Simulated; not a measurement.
## CaO: single-point calculation

System: CaO (P4/nmm, 8 atoms in the cell).
Method: DFT PBEsol, scalar-relativistic, plane waves, PAW, no spin polarisation.

The structure was made by swapping elements on the sites of another compound; it need not be a known phase. It belongs to a series of runs on one base structure; here: Sn -> Ca on all its sites. Figures and captions count atoms from 1; the log counts them from 0 in places.

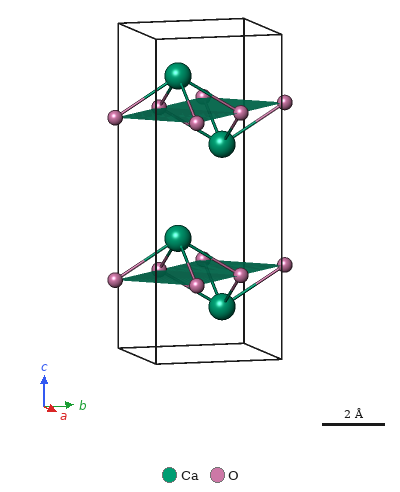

The structure as given in the input (polyhedral view of the cell of the calculation, seen slightly off an axis; polyhedra are completed across the faces of the cell). An atom can appear more than once, as a periodic image.

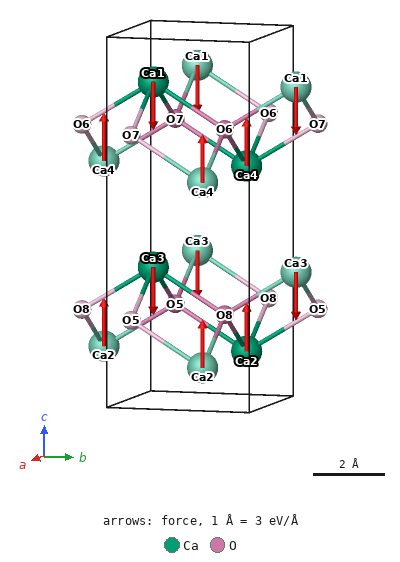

Forces on the atoms as red arrows (ball-and-stick view of the cell of the calculation, seen slightly off an axis; neighbours outside the cell are drawn fainter; atoms are numbered from 1 in the order of the input). The largest act on all 4 Ca atoms (4.15 eV/Å). The geometry is not a stationary point of this energy.

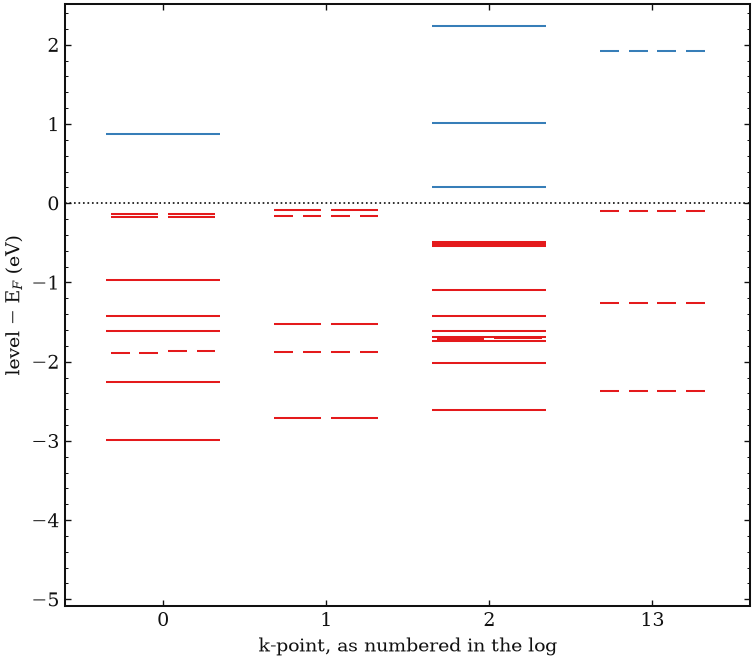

Kohn–Sham levels near the Fermi level (dotted) at the few k-points that the log prints; levels within 0.02 eV of each other stand side by side. The system is metallic on the full mesh.

These pictures come from the run below.

Input file
```yaml
crystal:
  lattice:
    - [2.9991081452, -2.9991078947, 0.0]
    - [2.9991081452, 2.9991078947, 0.0]
    - [0.0, 0.0, 10.5906919754]
  atoms:
    - { symbol: Ca, position: [0.7500077538, 0.2499922462, 0.8712316879] }
    - { symbol: Ca, position: [0.2499922462, 0.7500077538, 0.1287683121] }
    - { symbol: Ca, position: [0.7499922462, 0.2500077538, 0.3712316879] }
    - { symbol: Ca, position: [0.2500077538, 0.7499922462, 0.6287683121] }
    - { symbol: O, position: [0.2499958234, 0.2500041766, 0.25] }
    - { symbol: O, position: [0.7500041766, 0.7499958234, 0.75] }
    - { symbol: O, position: [0.2500041766, 0.2499958234, 0.75] }
    - { symbol: O, position: [0.7499958234, 0.7500041766, 0.25] }
basis:
  ecutwfc: 420
kpoints:
  mp_grid: { grid: [4, 4, 2] }
hamiltonian:
  xc: pbesol
scf:
  occupations: { method: gaussian, width: 0.1 }
output:
  forces: true
  stress: true
  eigenvalues: true
```

Launch command:
```bash
dft run input.yaml --threads 2 --pin off --max-ram 5120MiB --backend cpu --events-out ev --progress --plain --runs-dir out
```

Output
```
Warning: at least one further symmetry operation maps every atom of the structure, as the run holds it, onto an atom to within 2.19e-5 (fractional), and is not used: no operation is sought that the atoms, as the run holds them, miss by more than 2.00e-5, twice crystal.symmetry.tolerance (1.0e-5). The run uses 8 unitary operations. The run imposes no operation that its atoms and lattice do not hold. Figures that only the operations left out would make equal are not made equal, and some can differ by far more than the structure misses those operations by: interpolated phonon frequencies and what the tetrahedron methods give by atom among them (crystal.symmetry.tolerance lists what is known). If the more symmetric structure is meant (of a frozen-density pass: in the run whose state it reads), write the positions to more decimals or symmetrise them. If the atoms are displaced on purpose, the operation is rightly left out
Warning: 16 further operations each map every atom onto an atom to within the bar at which the run's group was sought, crystal.symmetry.tolerance = 1.0e-5 (fractional) or twice it, and were not used: together with those that the run uses (8 unitary) they do not form a group (the best of them misses by 1.55e-5). An atom lies off a symmetric position by an amount comparable with the tolerance. The run imposes no operation that its atoms and lattice do not hold. Figures that only the operations left out would make equal are not made equal, and some can differ by far more than the structure misses those operations by: interpolated phonon frequencies and what the tetrahedron methods give by atom among them (crystal.symmetry.tolerance lists what is known). The run uses more k-points than the symmetric structure would need; if that structure is meant (of a frozen-density pass: in the run whose state it reads), write the positions to more decimals or symmetrise them, or raise the tolerance and check the reported number of operations
Engine: dft, x86_64-unknown-linux-gnu
Pseudopotentials: kind: paw
Pseudopotential: Ca, paw, valence charge 10, recommended cutoff 420 eV (normal), Ca.paw
Pseudopotential: O, paw, valence charge 6, recommended cutoff 420 eV (normal), O.paw
Functional definition: PBEsol
  exchange = pbesol_x
  correlation = pbesol_c
Crystal: 8 atoms, lattice volume = 190.519 Å³
Basis set: ecut = 420 eV, 3699 PW (Γ), exchange–correlation on 60×60×144 points (8 copies of the dense FFT grid, shifted against one another)
Bands: 40, of which v1, the nominal top of the filled ones, is band 32 counted from 1 (31 counted from 0)
Symmetry: 8 space group operations
Space group: Cmce (ITA 64), of the structure as read, at distance tolerance 5.8e-5 Å
k-points: 14 of 32
Non-local potential: Ca, projectors of the file, l = 0: 3, l = 1: 2, l = 2: 2
Non-local potential: O, projectors of the file, l = 0: 2, l = 1: 2, l = 2: 1
PAW form: soft (Blöchl's): semilocal exchange-correlation on the pseudo side does not see the compensation charge
PAW frozen core: Ca, regenerated for the run's functional, and the local potential with it (the file was generated under x = pbe(κ = 0.804, μ = 0.2195149727645171), c = pbe(β = 0.06672455060314922))
PAW frozen core: O, regenerated for the run's functional, and the local potential with it (the file was generated under x = pbe(κ = 0.804, μ = 0.2195149727645171), c = pbe(β = 0.06672455060314922))
PAW one-centre angular grid: Ca, 110 points (default); XC on 64 Gauss nodes
PAW one-centre angular grid: O, 110 points (default); XC on 64 Gauss nodes
Initial density: superposition of atomic densities (neutral atoms: chi_scale 0, normalization atom), corrected by the library's trained network
Initial wavefunctions: pseudopotential atomic-orbital guess
Functional: x = pbesol(κ = 0.804, μ = 0.12345679012345678), c = pbesol(β = 0.046)
SCF iter   1: F=—  HF=-9422.957409 eV  |F-HF|=—  |Δ(HF+E_count)|=         —  Δρ=1.07e-2  dr2=1.94e-1  ethr=1.77e-3  ⟨swp⟩=8.6  Hψ=2547  notcnv=0
preconditioner: auto → LDOS  [insulator: Δε(μ)=0.233 eV  Ē_g=7.434 eV  σ=0.100 eV  W_gap=0.82  n_scr=38 (ndim 8)  ℏωp=15.2 eV  f_vac=0.032  D(μ)=4.63/eV (n_scr^D=30)  ε∞_Penn≈5.2  β→1.0]
SCF iter   2: F=—  HF=-9422.943851 eV  |F-HF|=—  |Δ(HF+E_count)|=   1.36e-2  Δρ=9.06e-3  dr2=1.90e-1  ethr=3.04e-4  ⟨swp⟩=2.0  Hψ=966  notcnv=0  defer=42
SCF iter   3: F=—  HF=-9422.922243 eV  |F-HF|=—  |Δ(HF+E_count)|=   2.16e-2  Δρ=1.17e-3  dr2=2.13e-3  ethr=2.96e-4  ⟨swp⟩=2.0  Hψ=733  notcnv=0  defer=42
SCF iter   4: F=—  HF=-9422.922587 eV  |F-HF|=—  |Δ(HF+E_count)|=   3.44e-4  Δρ=4.14e-4  dr2=6.23e-4  ethr=3.32e-6  ⟨swp⟩=2.0  Hψ=918  notcnv=0  defer=14
automatic band count: iteration 4 solves 38 bands in place of 40: the levels show a gap, and the empty bands left out lie too high to hold charge; the band table lists the bands solved (type scf.n_extra_bands for more)
SCF iter   5: F=—  HF=-9422.922444 eV  |F-HF|=—  |Δ(HF+E_count)|=   1.43e-4  Δρ=1.07e-4  dr2=4.11e-5  ethr=9.74e-7  ⟨swp⟩=2.0  Hψ=686  notcnv=0  defer=14
SCF iter   6: F=—  HF=-9422.922466 eV  |F-HF|=—  |Δ(HF+E_count)|=   2.21e-5  Δρ=5.07e-5  dr2=7.17e-6  ethr=6.42e-8  ⟨swp⟩=1.4  Hψ=537  notcnv=0  defer=14
SCF iter   7: F=-9422.922466 eV  HF=-9422.922466 eV  |F-HF|=6.17e-8  |Δ(HF+E_count)|=   1.39e-7  Δρ=7.42e-6  dr2=8.24e-8  ethr=1.56e-10  ⟨swp⟩=6.4  Hψ=2445  notcnv=0
SCF 1 converged in 7 iterations: F = -9422.922466 eV  dr2 = 8.24e-8
  greatest PAW one-centre occupation: 0.996 electrons in one spin orbital (limit 2), on the Ca atom at site 3 (counted from 0), in its partial waves of l = 0
SCF converged after 7 iterations
Free energy (F): -9422.922466 eV
Harris-Foulkes:  -9422.922466 eV  (|F-HF|=6.17e-8)
Internal energy: -9422.899457 eV  (E = F + TS)
E sigma→0 (E₀):  -9422.910961 eV
Entropy (-TS):   -0.023009 eV (-2.876 meV/atom)
Fermi energy:    4.057305 eV
--- Per-component energies (eV) ---
  E_band       = -718.153198
  E_kinetic    = 1786.607525
  E_local      = -5327.374685  (includes V_loc(G=0)·N_el)
  E_nonlocal   = 450.083886
  E_hartree    = 1908.232767
  E_xc         = -828.774899
  E_vxc        = -1047.128438  (∫ρ·V_xc dr)
  E_paw        = -3951.963860  (= ΣΔE_a)
  E_vpaw       = -396.835154  (= ΣTr[D̂ρ^β])
  E_aug_tail   = 0.009341  (compensation charges beyond the density's cutoff)
  E_ewald      = -3460.335861
  E_core_change = 0.616329  (= ΣΔE_core)
  E_smearing   = -0.023009  (= −TS)
  E_closure    = -0.000000  (closes the sum)
  Σ components = -9422.922466   (vs F -9422.922466, Δ=0.00e0)
--- Forces (eV/Å), atoms counted from 1 ---
  atom   1  Ca     0.00000000     0.00005246    -4.14723766
  atom   2  Ca    -0.00000000    -0.00005246     4.14723766
  atom   3  Ca    -0.00000000    -0.00005246    -4.14723766
  atom   4  Ca     0.00000000     0.00005246     4.14723766
  atom   5  O      0.00000000     0.00001446    -0.00000000
  atom   6  O      0.00000000    -0.00001446    -0.00000000
  atom   7  O      0.00000000    -0.00001446     0.00000000
  atom   8  O      0.00000000     0.00001446     0.00000000
  max |Σ_I F_I| component: 8.88e-16 eV/Å
--- Stress (GPa, compression-positive) ---
       -7.510246       0.000000       0.000000
        0.000000      -7.510350       0.000000
        0.000000       0.000000     -20.393950
  P = ⅓ Tr σ = -11.8048 GPa (-118.048 kbar)
--- Band table (eV; the first three rows and the last of 14) ---
  k-point 0: bands = ["-35.8490", "-35.8424", "-35.8391", "-35.8325", "-17.1139", "-17.0750", "-16.9933", "-16.9451", "-16.9064", "-16.9064", "-16.8822", "-16.8822", "-16.8713", "-16.8713", "-16.8472", "-16.8472", "-11.4364", "-11.4167", "-11.0064", "-11.0041", "1.0625", "1.8019", "2.1695", "2.1695", "2.1869", "2.1869", "2.4474", "2.6298", "3.0840", "3.8772", "3.8772", "3.9250", "3.9250", "4.9332", "7.2288", "7.7654", "7.9703", "8.3532"]
  k-point 1: bands = ["-35.8467", "-35.8467", "-35.8348", "-35.8348", "-17.0981", "-17.0981", "-16.9655", "-16.9655", "-16.8980", "-16.8980", "-16.8980", "-16.8980", "-16.8555", "-16.8555", "-16.8555", "-16.8555", "-11.4266", "-11.4266", "-11.0052", "-11.0052", "1.3402", "1.3402", "2.1780", "2.1780", "2.1780", "2.1780", "2.5353", "2.5353", "3.9010", "3.9010", "3.9010", "3.9010", "3.9741", "3.9741", "7.8083", "7.8083", "8.2519", "8.2519"]
  k-point 2: bands = ["-35.8456", "-35.8408", "-35.8385", "-35.8339", "-17.0880", "-17.0821", "-17.0146", "-16.9651", "-16.9359", "-16.9033", "-16.8962", "-16.8918", "-16.8855", "-16.8790", "-16.8713", "-16.8544", "-11.3342", "-11.3242", "-11.0310", "-11.0303", "1.4484", "2.0364", "2.3166", "2.3467", "2.3603", "2.3738", "2.4439", "2.6311", "2.9563", "3.5212", "3.5477", "3.5719", "4.2674", "5.0746", "6.2950", "6.8813", "7.9300", "8.2647"]
  k-point 13: bands = ["-35.8365", "-35.8365", "-35.8365", "-35.8365", "-17.0273", "-17.0273", "-17.0273", "-17.0273", "-16.9942", "-16.9942", "-16.9942", "-16.9942", "-16.8862", "-16.8862", "-16.8862", "-16.8862", "-11.0645", "-11.0645", "-11.0645", "-11.0645", "1.6821", "1.6821", "1.6821", "1.6821", "2.7924", "2.7924", "2.7924", "2.7924", "3.9608", "3.9608", "3.9608", "3.9608", "5.9826", "5.9826", "5.9826", "5.9826", "6.6198", "6.6198"]
```

Summary

| quantity | value |
| --- | --- |
| outcome | converged |
| space group (tolerance 0.01 Å) | P4/nmm (129) |
| electrons treated | 64 |
| free energy | −9422.9225 eV |
| Fermi energy | 4.057 eV |
| gap on the k-point mesh | none (metallic) |
| pressure | −11.80 GPa |
| largest force (length of the vector) | 4.147 eV/Å |
| hardware | 2 threads of Intel Xeon @ 2.90GHz (Ice Lake), 32 GiB of memory available, shared host |
| wall time | 2.2 s (CPU time 4.1 s) |
| peak memory | 0.51 GiB |
